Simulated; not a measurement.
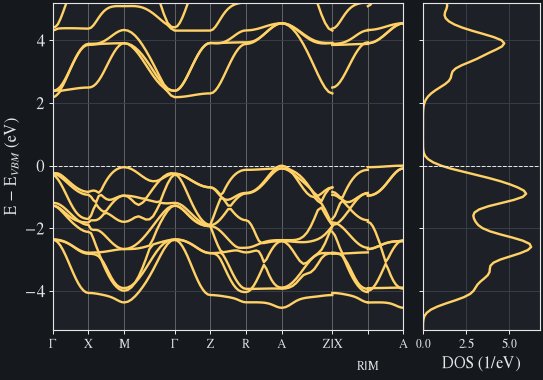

Band structure and density of states. Energies are counted from the top of the valence band. The DOS curve is built from the levels of the k mesh with Gaussians 0.55 eV wide, which also blur the band edges; ripples of that width can come from the mesh.

Question: What lattice type does the k path imply?

Answer: A primitive tetragonal lattice: the path Γ–X–M–Γ–Z–R–A–Z|X–R|M–A runs through the special points of its Brillouin zone.

The material is BaTiO₃, space group P4mm (No. 99), 5 atoms in the cell; a = 4.000 Å, c = 4.018 Å (tetragonal axes).

Level of theory: r2SCAN, built-in PAW, no spin polarisation, no spin-orbit coupling, 7×7×7 k mesh, 500 eV cutoff, Fermi-Dirac smearing of 0.05 eV.

Question: Metal, semiconductor or insulator, and what is the gap?

Answer: The material is gapped. The gap along this path is 2.19 eV and indirect, from the valence-band top at A to the conduction-band bottom at Γ; the smallest direct gap is 2.44 eV, at Γ. At M the top valence band lies only 0.05 eV lower.

Question: How many bands meet at the valence-band top?

Answer: The top valence level at A is a single band, not degenerate (spin aside). The next level lies only 0.09 eV lower.

Question: What are the direct gaps at Z, M and X?

Answer: The direct gaps are 3.00 eV at Z, 3.96 eV at M and 3.33 eV at X.

Question: How much do the top valence band and the lowest conduction band disperse along the path?

Answer: The top valence band spans 1.0 eV and the lowest conduction band 2.4 eV.

The PAW data sets were made with another functional. LDA, GGA and most meta-GGA functionals understate gaps.

Cost: the r2SCAN band structure behind this (5 atoms in its input) took 40 s of wall time on 2 threads of Arm Neoverse N1, with a peak memory of 0.51 GiB. Command: `dft run input.yaml --threads 2 --pin off --max-ram 5632MiB --backend cpu --events-out ev --progress --plain --runs-dir out`. The host was shared, and the program was a development build.
